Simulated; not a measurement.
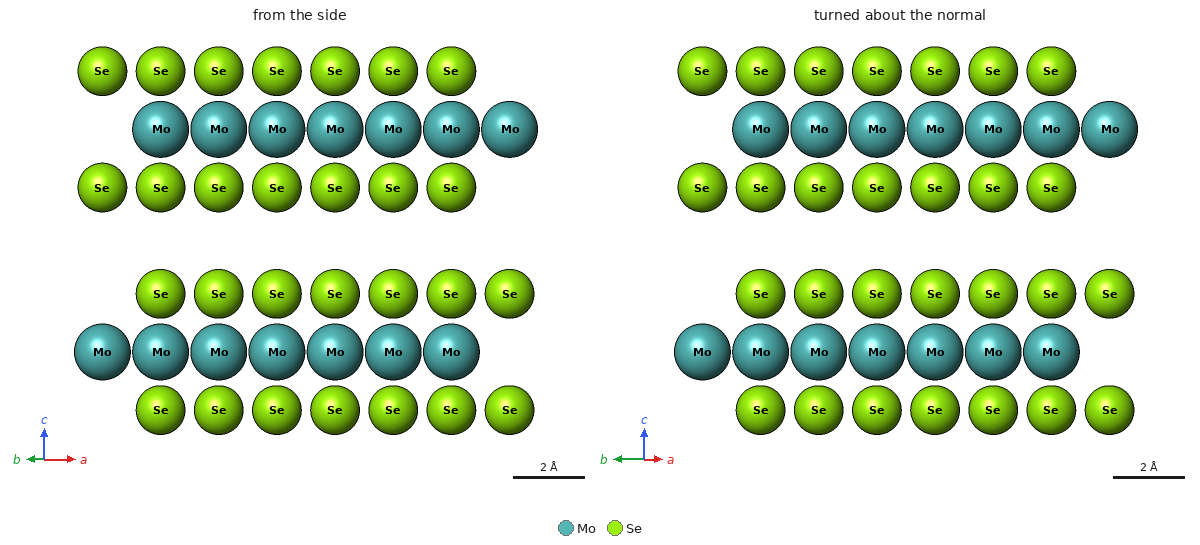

A spheres-only picture of a periodic slab, seen from the side and turned about the normal. The surface normal points up in side views; the vacuum is left out. 3×3 cells are drawn in the plane, with atoms at the edges repeated.

The cell holds 2 Mo, 4 Se.

### How is each face terminated?

The top face ends in Se, the bottom face in Se. The two faces are alike.

### Give the thickness from the bottom atom to the top atom.

About 10 Å from the lowest to the highest atom.

### Write the layer sequence, upper face first.

Six planes: Se / Mo / Se / Se / Mo / Se.

The initial geometry was a structure listed in the Materials Project. The atoms were relaxed in a fixed cell with the program, DFT PBE+D3(BJ), scalar-relativistic, plane waves, PAW.

Cost: the PBE+D3(BJ) relaxation behind this (6 atoms in its input) needed 2.1 min of wall time on one thread of Intel Xeon at 2.7 GHz, with a peak memory of 0.68 GiB. The host was shared, and the program was a development build.
